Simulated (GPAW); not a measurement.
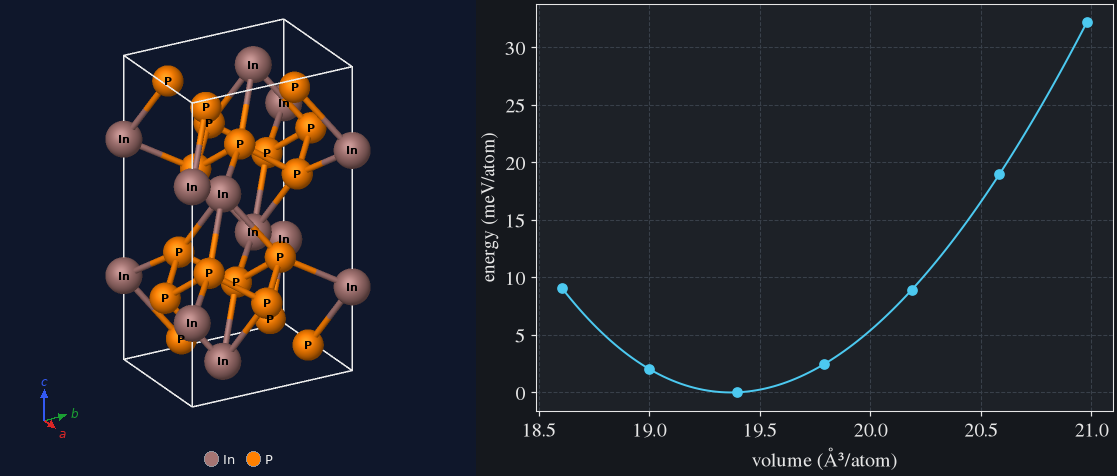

The picture above shows the energy against volume for InP₃, space group R-3m (No. 166). The conventional cell is drawn beside the plot.

The given structure:
```
CELL_PARAMETERS angstrom
3.72450 2.15034 3.29500
-3.72450 2.15034 3.29500
0.00000 -4.30068 3.29500
ATOMIC_POSITIONS crystal
In 0.72450 0.72450 0.72450
In 0.27550 0.27550 0.27550
P 0.20370 0.20370 0.75860
P 0.75860 0.20370 0.20370
P 0.20370 0.75860 0.20370
P 0.24140 0.79630 0.79630
P 0.79630 0.79630 0.24140
P 0.79630 0.24140 0.79630
```

Computed with GPAW 26.7.0: PAW DFT in plane waves, on a grid or in atomic orbitals, no spin polarisation; energies at scaled volumes of the given cell, shape and fractions fixed, counted from the fit's minimum, third-order Birch-Murnaghan fit. Level: LDA.

- k mesh: 4×4×4
- occupations: Fermi–Dirac
- smearing width: 0.05 eV
- potentials: GPAW PAW data sets (gpaw data 1.2.1)
- wave cutoff: 600 eV
- program settings: basis pw

From this curve and the settings, what does the calculation give for the pressure at the same points?

The pressure falls from 3.90 GPa at volume 18.60 Å³/atom to −5.99 GPa at 20.98 Å³/atom, and changes sign near 19.36 Å³/atom.

```tsv
volume (Å³/atom)	pressure (GPa)
18.60	3.90
19.00	1.76
19.40	-0.16
19.79	-1.88
20.19	-3.41
20.58	-4.77
20.98	-5.99
```

Limits of the calculation: shape and atomic fractions are frozen while scaling, which makes layered, chain and framework solids too stiff.

Time and hardware: the LDA equation of state behind this (8 atoms in its input) needed 10 min of wall time on one thread of Arm Neoverse N1. The host was shared with other jobs, which can slow a run.
